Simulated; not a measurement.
# Single-point calculation, with input and output: SiO$_{2}$ (part 1 of 2)

- system: SiO$_{2}$ (slab, 30 atoms in the cell)
- method: DFT PBEsol, scalar-relativistic, plane waves, PAW, no spin polarisation

The structure derives from an entry of the Crystallography Open Database. Figures and captions count atoms from 1; the log counts them from 0 in places.

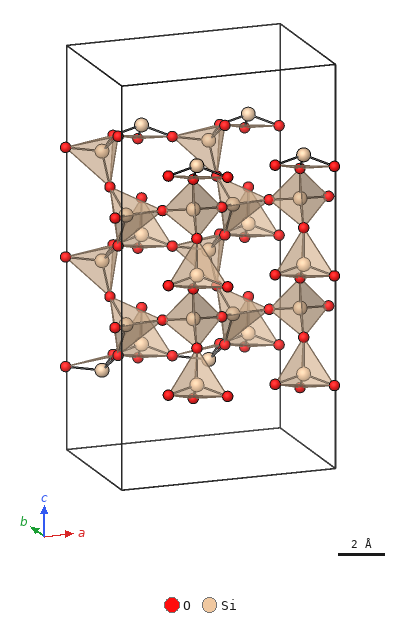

*The structure (polyhedral view of the 2 × 1 repeat of the cell, with the vacuum cut short, seen slightly off an axis; polyhedra are completed across the faces of the cell).*

### Input file
```yaml
crystal:
  lattice:
    - [5.0268851628, 0.0, 0.0]
    - [0.0, 7.005641358, 0.0]
    - [0.0, 0.0, 26.5410627227]
  atoms:
    - { symbol: O, position: [0.7604280106, 0.1784158048, 0.2825809983] }
    - { symbol: Si, position: [0.2018414642, 0.75, 0.301478462] }
    - { symbol: O, position: [0.8979337949, 0.8215841952, 0.3086246347] }
    - { symbol: O, position: [0.3979337949, 0.9284158048, 0.3125747713] }
    - { symbol: Si, position: [0.7018414642, 0.0, 0.319720944] }
    - { symbol: O, position: [0.2604280106, 0.5715841952, 0.3386184077] }
    - { symbol: O, position: [0.7395719894, 0.0715841952, 0.3772811468] }
    - { symbol: Si, position: [0.2981585358, 0.5, 0.3961786105] }
    - { symbol: O, position: [0.6020662051, 0.4284158048, 0.4033247832] }
    - { symbol: O, position: [0.1020662051, 0.3215841952, 0.4072749198] }
    - { symbol: Si, position: [0.7981585358, 0.25, 0.4144210925] }
    - { symbol: O, position: [0.2395719894, 0.6784158048, 0.4333185562] }
    - { symbol: O, position: [0.7604280106, 0.1784158048, 0.4719812953] }
    - { symbol: Si, position: [0.2018414642, 0.75, 0.490878759] }
    - { symbol: O, position: [0.8979337949, 0.8215841952, 0.4980249317] }
    - { symbol: O, position: [0.3979337949, 0.9284158048, 0.5019750683] }
    - { symbol: Si, position: [0.7018414642, 0.0, 0.509121241] }
    - { symbol: O, position: [0.2604280106, 0.5715841952, 0.5280187047] }
    - { symbol: O, position: [0.7395719894, 0.0715841952, 0.5666814438] }
    - { symbol: Si, position: [0.2981585358, 0.5, 0.5855789075] }
    - { symbol: O, position: [0.6020662051, 0.4284158048, 0.5927250802] }
    - { symbol: O, position: [0.1020662051, 0.3215841952, 0.5966752168] }
    - { symbol: Si, position: [0.7981585358, 0.25, 0.6038213895] }
    - { symbol: O, position: [0.2395719894, 0.6784158048, 0.6227188532] }
    - { symbol: O, position: [0.7604280106, 0.1784158048, 0.6613815923] }
    - { symbol: Si, position: [0.2018414642, 0.75, 0.680279056] }
    - { symbol: O, position: [0.8979337949, 0.8215841952, 0.6874252287] }
    - { symbol: O, position: [0.3979337949, 0.9284158048, 0.6913753653] }
    - { symbol: Si, position: [0.7018414642, 0.0, 0.698521538] }
    - { symbol: O, position: [0.2604280106, 0.5715841952, 0.7174190017] }
basis:
  ecutwfc: 420
kpoints:
  mp_grid: { grid: [5, 4, 1] }
hamiltonian:
  xc: pbesol
scf:
  occupations: { method: gaussian, width: 0.05 }
output:
  forces: true
  stress: true
  eigenvalues: true
efield:
  axis: 3
  dipole_correction: true
```

Run on 4 threads of AMD EPYC (Zen 3), 189 GiB of memory available, shared host.

Run as:
```bash
dft run input.yaml --threads 4 --pin off --max-ram 10240MiB --backend cpu --events-out ev --progress --plain --runs-dir out
```

### The program's output
```
Engine: dft, x86_64-unknown-linux-gnu
Pseudopotentials: kind: paw
Pseudopotential: O, paw, valence charge 6, recommended cutoff 420 eV (normal), O.paw
Pseudopotential: Si, paw, valence charge 4, recommended cutoff 420 eV (normal), Si.paw
Functional definition: PBEsol
  exchange = pbesol_x
  correlation = pbesol_c
Crystal: 30 atoms, lattice volume = 934.685 Å³
Basis set: ecut = 420 eV, 18319 PW (Γ), exchange–correlation on 72×96×360 points (8 copies of the dense FFT grid, shifted against one another)
Bands: 110, of which v1, the nominal top of the filled ones, is band 80 counted from 1 (79 counted from 0)
Symmetry: 1 space group operations
k-points: 11 of 20 (time reversal used)
Non-local potential: O, projectors of the file, l = 0: 2, l = 1: 2, l = 2: 1
Non-local potential: Si, projectors of the file, l = 0: 2, l = 1: 2, l = 2: 2
PAW form: soft (Blöchl's): semilocal exchange-correlation on the pseudo side does not see the compensation charge
PAW frozen core: O, regenerated for the run's functional, and the local potential with it (the file was generated under x = pbe(κ = 0.804, μ = 0.2195149727645171), c = pbe(β = 0.06672455060314922))
PAW frozen core: Si, regenerated for the run's functional, and the local potential with it (the file was generated under x = pbe(κ = 0.804, μ = 0.2195149727645171), c = pbe(β = 0.06672455060314922))
PAW one-centre angular grid: O, 110 points (default); XC on 64 Gauss nodes
PAW one-centre angular grid: Si, 110 points (default); XC on 64 Gauss nodes
Initial density: superposition of atomic densities (neutral atoms: chi_scale 0, normalization atom), corrected by the library's trained network
Initial wavefunctions: pseudopotential atomic-orbital guess
Functional: x = pbesol(κ = 0.804, μ = 0.12345679012345678), c = pbesol(β = 0.046)
SCF iter   1: F=—  HF=-17454.636366 eV  |F-HF|=—  |Δ(HF+E_count)|=         —  Δρ=1.37e-2  dr2=3.95e0  ethr=1.77e-3  p=0.000 e·Å  D=3.59e-14 V/Å  ΔV_dip=-0.00 eV  dr2_dipole=7.54e-10  V_vac-E_F(+/−)=6.33/6.33 eV  ⟨swp⟩=7.3  Hψ=6170  notcnv=0  defer=202
efield: sawtooth ramp at fractional position 0.9500 (placed from the atoms, in the widest stretch of the axis that holds none; the zero of the levels goes with the place), width 0.1000; the density the first Hamiltonian is built on has a dipole p = 0.000 e·Å; the dipole correction subtracts the counter field D = 3.59e-14 V/Å, which shifts the + side's vacuum level by -0.00 eV against the − side's; the planar-averaged density in the ramp window peaks in size at 1.1e-5 e/Å³
preconditioner: auto → Resta (q_TF=auto, 2.033 Å⁻¹)  ε∞=2.0  [insulator: Δε(μ)=0.642 eV  Ē_g=15.318 eV  σ=0.050 eV  W_gap=1.00  n_scr=134 (ndim 8)  ℏωp=15.4 eV  f_vac=0.551  D(μ)=0.00/eV (n_scr^D=0)  ε∞_Penn≈2.0  vacuum switching on, ρ_ref=1.7e-2 e/Å³]
SCF iter   2: F=—  HF=-17460.028406 eV  |F-HF|=—  |Δ(HF+E_count)|=    5.39e0  Δρ=5.97e-2  dr2=6.28e1  ethr=1.77e-3  p=0.000 e·Å  D=6.24e-6 V/Å  ΔV_dip=-0.00 eV  dr2_dipole=1.19e-5  V_vac-E_F(+/−)=4.96/4.96 eV  ⟨swp⟩=3.5  Hψ=2222  notcnv=0  defer=266  recentre
preconditioner: auto → LDOS  [metal: Δε(μ)=0.024 eV  Ē_g=15.289 eV  σ=0.050 eV  W_gap=0.26  n_scr=134 (ndim 8)  ℏωp=15.4 eV  f_vac=0.551  D(μ)=70.64/eV (n_scr^D=762)  β→1.0]
SCF iter   3: F=—  HF=-17454.303550 eV  |F-HF|=—  |Δ(HF+E_count)|=    5.72e0  Δρ=1.02e-2  dr2=2.41e0  ethr=1.77e-3  p=0.000 e·Å  D=2.29e-6 V/Å  ΔV_dip=-0.00 eV  dr2_dipole=8.90e-10  V_vac-E_F(+/−)=6.28/6.28 eV  ⟨swp⟩=3.0  Hψ=2181  notcnv=0  defer=240
SCF iter   4: F=—  HF=-17454.318726 eV  |F-HF|=—  |Δ(HF+E_count)|=   1.52e-2  Δρ=3.47e-2  dr2=2.23e1  ethr=1.51e-3  p=0.000 e·Å  D=8.82e-6 V/Å  ΔV_dip=-0.00 eV  dr2_dipole=6.33e-5  V_vac-E_F(+/−)=6.09/6.09 eV  ⟨swp⟩=2.8  Hψ=1495  notcnv=0  defer=254  recentre
SCF iter   5: F=—  HF=-17454.289824 eV  |F-HF|=—  |Δ(HF+E_count)|=   2.89e-2  Δρ=1.21e-2  dr2=2.81e0  ethr=1.51e-3  p=0.000 e·Å  D=5.03e-6 V/Å  ΔV_dip=-0.00 eV  dr2_dipole=2.65e-11  V_vac-E_F(+/−)=6.27/6.27 eV  ⟨swp⟩=2.0  Hψ=1077  notcnv=0  defer=254
SCF iter   6: F=—  HF=-17454.201419 eV  |F-HF|=—  |Δ(HF+E_count)|=   8.84e-2  Δρ=1.08e-2  dr2=2.27e0  ethr=1.51e-3  p=-0.000 e·Å  D=-6.88e-6 V/Å  ΔV_dip=0.00 eV  dr2_dipole=1.24e-9  V_vac-E_F(+/−)=6.25/6.25 eV  ⟨swp⟩=1.3  Hψ=1409  notcnv=0  defer=247
SCF iter   7: F=—  HF=-17454.061246 eV  |F-HF|=—  |Δ(HF+E_count)|=   1.40e-1  Δρ=2.40e-3  dr2=9.51e-2  ethr=1.42e-3  p=-0.000 e·Å  D=-2.10e-5 V/Å  ΔV_dip=0.00 eV  dr2_dipole=4.01e-5  V_vac-E_F(+/−)=6.19/6.19 eV  ⟨swp⟩=1.5  Hψ=970  notcnv=0  defer=247
SCF iter   8: F=—  HF=-17454.082913 eV  |F-HF|=—  |Δ(HF+E_count)|=   2.17e-2  Δρ=6.60e-3  dr2=8.51e-1  ethr=5.94e-5  p=-0.000 e·Å  D=-8.13e-6 V/Å  ΔV_dip=0.00 eV  dr2_dipole=5.39e-7  V_vac-E_F(+/−)=6.20/6.20 eV  ⟨swp⟩=2.5  Hψ=1547  notcnv=0  defer=240
SCF iter   9: F=—  HF=-17454.059364 eV  |F-HF|=—  |Δ(HF+E_count)|=   2.35e-2  Δρ=1.67e-3  dr2=3.24e-2  ethr=5.94e-5  p=0.000 e·Å  D=1.95e-6 V/Å  ΔV_dip=-0.00 eV  dr2_dipole=4.32e-6  V_vac-E_F(+/−)=6.17/6.17 eV  ⟨swp⟩=1.9  Hψ=991  notcnv=0  defer=240
SCF iter  10: F=—  HF=-17454.066575 eV  |F-HF|=—  |Δ(HF+E_count)|=   7.21e-3  Δρ=5.66e-3  dr2=6.06e-1  ethr=2.03e-5  p=-0.000 e·Å  D=-2.84e-6 V/Å  ΔV_dip=0.00 eV  dr2_dipole=3.60e-6  V_vac-E_F(+/−)=6.16/6.16 eV  ⟨swp⟩=1.3  Hψ=981  notcnv=0  defer=240  recentre
SCF iter  11: F=—  HF=-17454.061195 eV  |F-HF|=—  |Δ(HF+E_count)|=   5.38e-3  Δρ=2.69e-3  dr2=1.33e-1  ethr=2.03e-5  p=-0.000 e·Å  D=-6.07e-6 V/Å  ΔV_dip=0.00 eV  dr2_dipole=6.90e-6  V_vac-E_F(+/−)=6.19/6.19 eV  ⟨swp⟩=1.7  Hψ=984  notcnv=0  defer=240
SCF iter  12: F=—  HF=-17454.058608 eV  |F-HF|=—  |Δ(HF+E_count)|=   2.59e-3  Δρ=1.57e-4  dr2=2.82e-4  ethr=2.03e-5  p=-0.000 e·Å  D=-1.38e-6 V/Å  ΔV_dip=0.00 eV  dr2_dipole=1.12e-5  V_vac-E_F(+/−)=6.18/6.18 eV  ⟨swp⟩=1.0  Hψ=970  notcnv=0  defer=240
SCF iter  13: F=—  HF=-17454.058703 eV  |F-HF|=—  |Δ(HF+E_count)|=   9.50e-5  Δρ=5.56e-4  dr2=5.63e-3  ethr=1.76e-7  p=0.000 e·Å  D=7.64e-7 V/Å  ΔV_dip=-0.00 eV  dr2_dipole=9.66e-6  V_vac-E_F(+/−)=6.17/6.17 eV  ⟨swp⟩=2.2  Hψ=1538  notcnv=0  defer=240
SCF iter  14: F=—  HF=-17454.058644 eV  |F-HF|=—  |Δ(HF+E_count)|=   5.87e-5  Δρ=1.99e-4  dr2=7.34e-4  ethr=1.76e-7  p=0.000 e·Å  D=6.42e-7 V/Å  ΔV_dip=-0.00 eV  dr2_dipole=9.37e-6  V_vac-E_F(+/−)=6.18/6.18 eV  ⟨swp⟩=2.0  Hψ=1001  notcnv=0  defer=240
SCF iter  15: F=—  HF=-17454.058649 eV  |F-HF|=—  |Δ(HF+E_count)|=   4.44e-6  Δρ=8.99e-5  dr2=1.58e-4  ethr=1.76e-7  p=0.000 e·Å  D=2.32e-7 V/Å  ΔV_dip=-0.00 eV  dr2_dipole=2.45e-7  V_vac-E_F(+/−)=6.18/6.18 eV  ⟨swp⟩=1.0  Hψ=970  notcnv=0  defer=240
SCF iter  16: F=—  HF=-17454.058650 eV  |F-HF|=—  |Δ(HF+E_count)|=   1.72e-6  Δρ=1.79e-5  dr2=6.35e-6  ethr=9.86e-8  p=0.000 e·Å  D=2.34e-7 V/Å  ΔV_dip=-0.00 eV  dr2_dipole=3.93e-7  V_vac-E_F(+/−)=6.18/6.18 eV  ⟨swp⟩=1.0  Hψ=970  notcnv=0  defer=240
SCF iter  17: F=—  HF=-17454.059287 eV  |F-HF|=—  |Δ(HF+E_count)|=   6.36e-4  Δρ=1.54e-5  dr2=4.34e-6  ethr=3.97e-9  p=-0.000 e·Å  D=-1.03e-7 V/Å  ΔV_dip=0.00 eV  dr2_dipole=3.87e-8  V_vac-E_F(+/−)=6.18/6.18 eV  ⟨swp⟩=2.3  Hψ=1869  notcnv=0  defer=240
SCF iter  18: F=—  HF=-17454.059287 eV  |F-HF|=—  |Δ(HF+E_count)|=   2.02e-7  Δρ=6.75e-6  dr2=9.45e-7  ethr=2.71e-9  p=-0.000 e·Å  D=-1.60e-7 V/Å  ΔV_dip=0.00 eV  dr2_dipole=6.49e-9  V_vac-E_F(+/−)=6.18/6.18 eV  ⟨swp⟩=1.0  Hψ=970  notcnv=0  defer=240
SCF iter  19: F=-17454.059288 eV  HF=-17454.059287 eV  |F-HF|=4.21e-7  |Δ(HF+E_count)|=   2.36e-7  Δρ=2.89e-6  dr2=9.47e-8  ethr=6.25e-11  p=-0.000 e·Å  D=-1.16e-7 V/Å  ΔV_dip=0.00 eV  dr2_dipole=6.86e-10  V_vac-E_F(+/−)=6.18/6.18 eV  ⟨swp⟩=17.1  Hψ=8192  notcnv=0
SCF 1 converged in 19 iterations: F = -17454.059288 eV  dr2 = 9.47e-8
  greatest PAW one-centre occupation: 0.871 electrons in one spin orbital (limit 2), on the O atom at site 29 (counted from 0), in its partial waves of l = 0
```

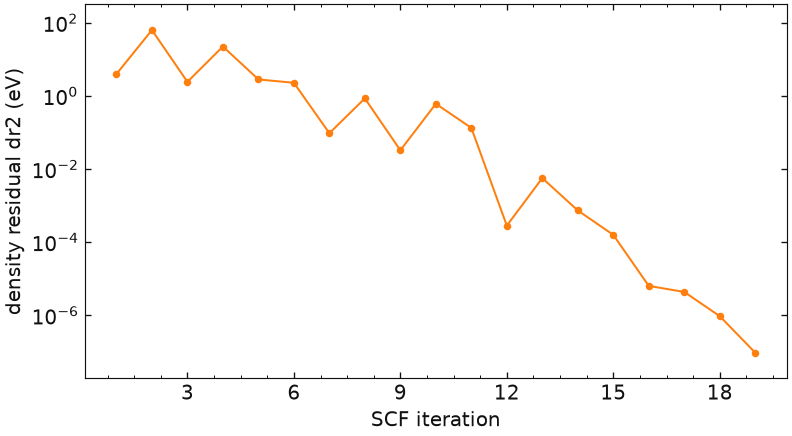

*Convergence of the self-consistent field: density residual dr2 against the SCF iteration.*

The residual falls unevenly and jumps up by a factor of two or more 5 times on the way down.

```
SCF converged after 19 iterations
Free energy (F): -17454.059288 eV
Harris-Foulkes:  -17454.059287 eV  (|F-HF|=4.21e-7)
Internal energy: -17454.039397 eV  (E = F + TS)
E sigma→0 (E₀):  -17454.049342 eV
Entropy (-TS):   -0.019891 eV (-0.663 meV/atom)
Fermi energy:    -1.870155 eV
Dipole field:    D = 0.000016 V/Å  (p = 0.000084 e·Å, saw-weighted, corrected)
Work function:   Φ+ = 6.1762 eV   Φ− = 6.1767 eV
Levels:          The Fermi level and band energies are counted from a zero that moves with the ramp; work functions are not
--- Per-component energies (eV) ---
  E_band       = -1665.576083
  E_kinetic    = 3987.793542
  E_local      = -93042.212618  (includes V_loc(G=0)·N_el)
  E_nonlocal   = 1211.220335
  E_hartree    = 44639.610136
  E_xc         = -2006.400619
  E_vxc        = -2340.866180  (∫ρ·V_xc dr)
  E_paw        = -8055.084533  (= ΣΔE_a)
  E_vpaw       = -760.730363  (= ΣTr[D̂ρ^β])
  E_aug_tail   = 0.051362  (compensation charges beyond the density's cutoff)
  E_efield     = 0.000000  (sawtooth field / dipole correction)
  E_vefield    = 0.000000  (∫n·V_field dr)
  E_ewald      = 35809.961634
  E_core_change = 1.021365  (= ΣΔE_core)
  E_smearing   = -0.019891  (= −TS)
  E_closure    = 0.000000  (closes the sum)
  Σ components = -17454.059288   (vs F -17454.059288, Δ=0.00e0)
```
